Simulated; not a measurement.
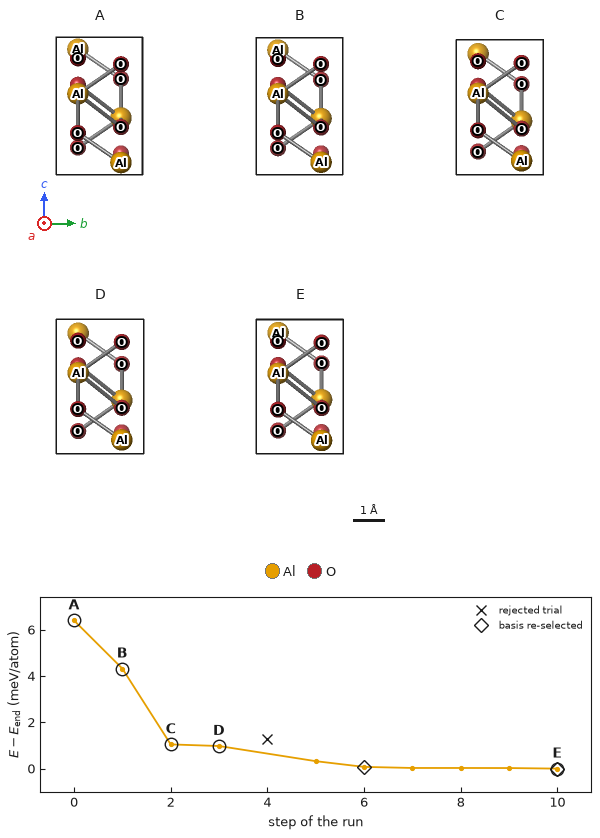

Frames of a relaxation of a crystal of AlO₂ (set up in Pnma), marked on the history of the run. Style: ball-and-stick. Shown: the cell of the calculation, along the a axis.

Case: volume × 0.91, shape and atoms relaxed.

These are results of DFT PBEsol, scalar-relativistic, plane waves, PAW, not measurements.

The input:
```yaml
crystal:
  lattice:
    - [9.082655262, 0.0, 0.0]
    - [0.0, 2.8317050571, 0.0]
    - [0.0, 0.0, 4.5228610049]
  atoms:
    - { symbol: Al, position: [0.1555857606, 0.25, 0.9121219454] }
    - { symbol: Al, position: [0.8444142394, 0.75, 0.0878780546] }
    - { symbol: Al, position: [0.3444142394, 0.75, 0.4121219454] }
    - { symbol: Al, position: [0.6555857606, 0.25, 0.5878780546] }
    - { symbol: O, position: [0.7901081307, 0.25, 0.3028059999] }
    - { symbol: O, position: [0.2098918693, 0.75, 0.6971940001] }
    - { symbol: O, position: [0.7098918693, 0.75, 0.8028059999] }
    - { symbol: O, position: [0.2901081307, 0.25, 0.1971940001] }
    - { symbol: O, position: [0.9538188917, 0.25, 0.8461210775], spin: 0.9 }
    - { symbol: O, position: [0.0461811083, 0.75, 0.1538789225], spin: 0.9 }
    - { symbol: O, position: [0.5461811083, 0.75, 0.3461210775], spin: 0.9 }
    - { symbol: O, position: [0.4538188917, 0.25, 0.6538789225], spin: 0.9 }
basis:
  ecutwfc: 420
kpoints:
  mp_grid: { grid: [4, 12, 8] }
hamiltonian:
  xc: pbesol
scf:
  occupations: { method: gaussian, width: 0.1 }
output:
  forces: true
  stress: true
  eigenvalues: true
  populations: true
magnetization:
  spin_polarized: true
relax:
  adjacent_minimum: "off"
  f_tol: 0.01
  max_steps: 30
  cell: { stress_tol: 0.1, fix: [volume] }
```

Command:
```bash
dft run input.yaml --threads 2 --pin off --max-ram 5120MiB --backend cpu --events-out ev --progress --plain --runs-dir out
```

Q: Describe the path.

A: After 7 accepted moves (10 points after the start) the energy has fallen by 6.4 meV per atom. Largest force component: 0.27 eV/Å at the start, 0.0011 eV/Å at the end. The pressure goes from 10.04 to 2.87 GPa. The line search rejected the trial step at point 4 of the run, counted from 0. The SCF was repeated twice at an unchanged geometry on a basis and grid sized afresh for the cell, which shifted the energy by 0.2 meV per atom at most. The largest moves relative to the cell, 0.13 Å, are those of O5, O6, O7 and O8. O5 goes along [1 0 3]. Largest moves by element: O 0.13 Å, Al 0.07 Å. The drawn cell changes at constant volume: a 9.083 → 9.219 Å (+1.5 %), b 2.832 → 2.859 Å (+1.0 %), c 4.523 → 4.413 Å (−2.4 %). Some distances before and after: Al1–O8 1.776 → 1.809 Å, Al1–O6 1.787 → 1.818 Å, Al1–O9 1.857 → 1.878 Å. Bond angles that change, for instance: O6–Al3–O11 142.7° → 147.2°, O11–Al3–O12 66.8° → 69.1°, Al1–O10–Al2 113.2° → 110.9°. The space group stays Pnma (No. 62). The run took 3.2 min on 2 threads of Intel(R) Xeon(R) 6975P-C (Granite Rapids), with other jobs on the host, peak memory 0.95 GiB. Energy changes below include the shifts from bases selected anew. From step 0 to 1: O atoms move most (0.02 Å), energy −2.1 meV per atom. From step 1 to 2: O atoms move most (0.11 Å), energy −3.3 meV per atom. From step 2 to 3: O atoms move most (0.02 Å), energy −0.1 meV per atom. From step 3 to 10: Al atoms move most (0.02 Å), energy −1.0 meV per atom.

```json
{"step": "0", "E − E(0), meV/atom": "0.00", "largest force component, eV/Å": "0.2713", "pressure, GPa": "10.04", "note": ""}
{"step": "1", "E − E(0), meV/atom": "-2.08", "largest force component, eV/Å": "0.1553", "pressure, GPa": "8.79", "note": ""}
{"step": "2", "E − E(0), meV/atom": "-5.35", "largest force component, eV/Å": "0.1780", "pressure, GPa": "3.62", "note": ""}
{"step": "3", "E − E(0), meV/atom": "-5.42", "largest force component, eV/Å": "0.1869", "pressure, GPa": "2.95", "note": ""}
{"step": "4", "E − E(0), meV/atom": "-5.14", "largest force component, eV/Å": "0.1302", "pressure, GPa": "3.05", "note": "rejected"}
{"step": "5", "E − E(0), meV/atom": "-6.08", "largest force component, eV/Å": "0.0057", "pressure, GPa": "3.24", "note": ""}
{"step": "6", "E − E(0), meV/atom": "-6.33", "largest force component, eV/Å": "0.0057", "pressure, GPa": "3.28", "note": "same geometry, new basis"}
{"step": "7", "E − E(0), meV/atom": "-6.37", "largest force component, eV/Å": "0.0104", "pressure, GPa": "2.97", "note": ""}
{"step": "8", "E − E(0), meV/atom": "-6.37", "largest force component, eV/Å": "0.0134", "pressure, GPa": "2.84", "note": ""}
{"step": "9", "E − E(0), meV/atom": "-6.38", "largest force component, eV/Å": "0.0010", "pressure, GPa": "2.87", "note": ""}
{"step": "10", "E − E(0), meV/atom": "-6.40", "largest force component, eV/Å": "0.0011", "pressure, GPa": "2.87", "note": "same geometry, new basis"}
```
